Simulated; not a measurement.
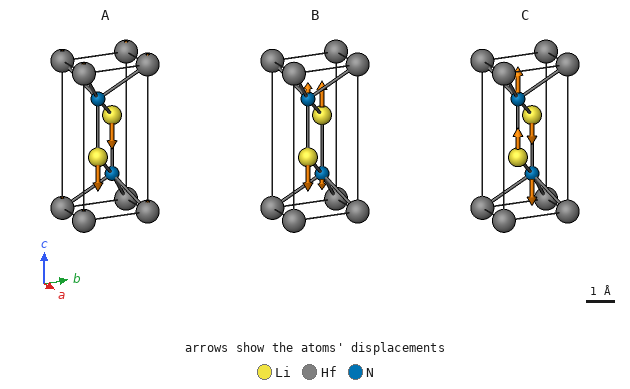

Modes of crystalline Li2HfN2, space group P-3m1 (No. 164), at the zone centre. The orange arrows give the relative displacements of the atoms. The picture is a ball-and-stick view of the cell of the calculation, seen slightly off an axis.

These are results of an electronic-structure code, DFT PBE, scalar-relativistic, plane waves, PAW, not measurements.

Frequencies are those without the non-analytic (LO–TO) term.

### Give the symmetry species and the selection rules of each.

A is A₂u, infrared-active by symmetry (482 cm⁻¹). B is A₁g, Raman-active by symmetry (512 cm⁻¹). C is A₁g, Raman-active by symmetry (630 cm⁻¹). The crystal has a centre of inversion, so no mode is both.

Cost: the PBE phonon run behind this took 3.8 min of wall time on one thread (processor not recorded). The program was a development build.
